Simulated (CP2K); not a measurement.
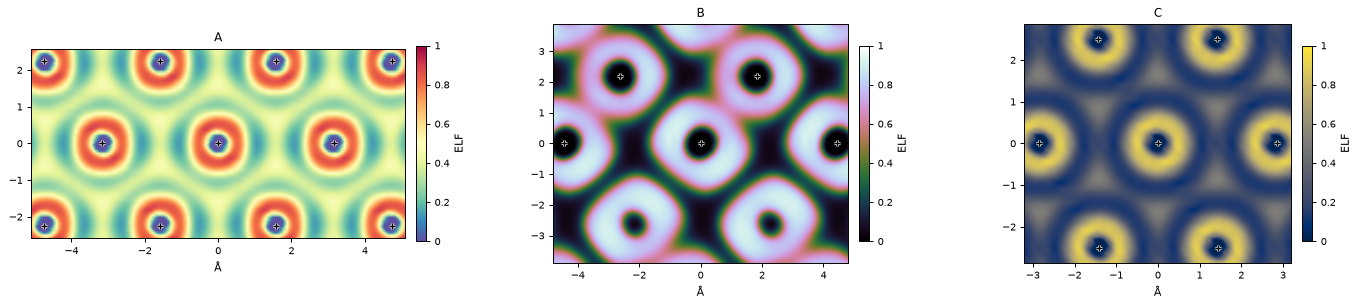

The electron localisation function of 3 systems, each on a plane through atoms (crosses mark nuclei in the plane).

These are results of Kohn-Sham DFT of a periodic cell, PBE, GTH-PBE with UZH-TZVP basis in CP2K 2026.2, not measurements.

System 1: Te, the (101) plane of the conventional cell. Space group P1; changed on purpose from its base cell (atoms moved at random by about 0.05 A); not relaxed (largest force 0.3 eV/Å).

```
CELL_PARAMETERS angstrom
4.45400 0.00000 0.00000
-2.22700 3.85728 0.00000
0.00000 0.00000 5.92400
ATOMIC_POSITIONS crystal
Te 0.72636 0.72628 0.99901
Te 0.00652 0.27843 0.67379
Te 0.27379 0.01099 0.33305
```

System 2: W, the (11̄0) plane of the conventional cell. Space group Im-3m; computed pressure about 4 GPa in this cell.

```yaml
crystal:
  lattice:
    - [1.82713, -1.29198, 2.23777]
    - [1.82713, 2.58396, 0.00000]
    - [-1.82713, 1.29198, 2.23777]
  atoms:
    - { symbol: W, position: [0.00000, 0.00000, 0.00000] }
    - { symbol: W, position: [0.50000, 0.50000, 0.50000] }
```

System 3: Ti, the (100) plane of the conventional cell. Space group P-1; changed on purpose from its base cell (cell strained at random at fixed volume); computed pressure about 4 GPa in this cell.

Question: Which map belongs to which system?

Answer: Panel A is system 2, W: the plane holds W. W–W (2.74 Å): the ELF is about 0.35 at the midpoint. Panel B is system 1, Te: the plane holds Te. Te–Te (2.87 Å): the ELF peaks at about 0.80 between the atoms, as expected for a shared electron pair. Panel C is system 3, Ti: the plane holds Ti. Ti–Ti (2.88 Å): the ELF is about 0.25 at the midpoint (no localised pair shows between them).

Timing: 3 timed runs behind this (PBE single point) needed 16 s to 2.9 min of wall time each, on one thread of Arm Neoverse V1. Launch command of the longest: `OMP_NUM_THREADS=1 cp2k.psmp -i ti_scf.inp -o ti_scf.out`. The hosts were shared with other jobs.
